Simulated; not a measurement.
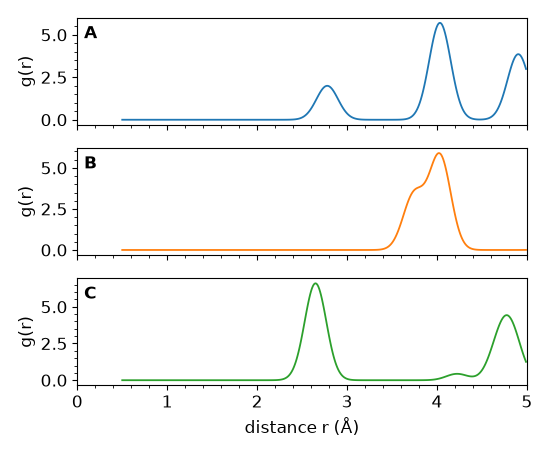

Partial pair correlation functions g(r) computed from the static structure of InSe, each distance broadened by a Gaussian of σ = 0.12 Å. It is based on the end point of a relaxation with the program, DFT PBE+D3(BJ), scalar-relativistic, plane waves, PAW.

```yaml
crystal:
  lattice:
    - [4.03639, 0.00000, 0.00000]
    - [-2.01820, 3.49562, 0.00000]
    - [0.00000, 0.00000, 24.90998]
  atoms:
    - { symbol: In, position: [0.66667, 0.33333, 0.33329] }
    - { symbol: In, position: [0.66667, 0.33333, 0.22116] }
    - { symbol: Se, position: [0.33333, 0.66667, 0.05153] }
    - { symbol: Se, position: [0.00000, 0.00000, 0.16966] }
    - { symbol: In, position: [0.33333, 0.66667, 0.66662] }
    - { symbol: In, position: [0.33333, 0.66667, 0.55449] }
    - { symbol: Se, position: [0.00000, 0.00000, 0.38486] }
    - { symbol: Se, position: [0.66667, 0.33333, 0.50300] }
    - { symbol: In, position: [0.00000, 0.00000, 0.99995] }
    - { symbol: In, position: [0.00000, 0.00000, 0.88782] }
    - { symbol: Se, position: [0.66667, 0.33333, 0.71819] }
    - { symbol: Se, position: [0.33333, 0.66667, 0.83633] }
```

The panels are unlabelled. Name the pair for each.

panel A is In–In (first distance 2.79 Å); panel B is Se–Se (first distance 3.75 Å); panel C is In–Se (first distance 2.66 Å).

Tabulate the first and second shells, merging distances less than 0.12 Å apart and averaging over sites.

| pair | first shell (Å) | neighbours in it | second shell (Å) | neighbours in the second |
| --- | --- | --- | --- | --- |
| In–In | 2.79 | 1 In per In | 4.04 | 6 |
| Se–Se | 3.75 | 3 Se per Se | 4.04 | 6 |
| In–Se | 2.66 | 3 Se per In | 4.23 | 0.5 |

Timing: a run of the PBE+D3(BJ) cell relaxation behind this (4 atoms in its input) took 2 min (wall time) on 4 threads of Arm Neoverse V1, with a peak memory of 0.86 GiB. Launch command: `dft run input.yaml --threads 4 --pin off --max-ram 9216MiB --backend cpu --events-out ev --progress --plain --runs-dir out`. The host was shared, so the time is rough. The program was a development build.
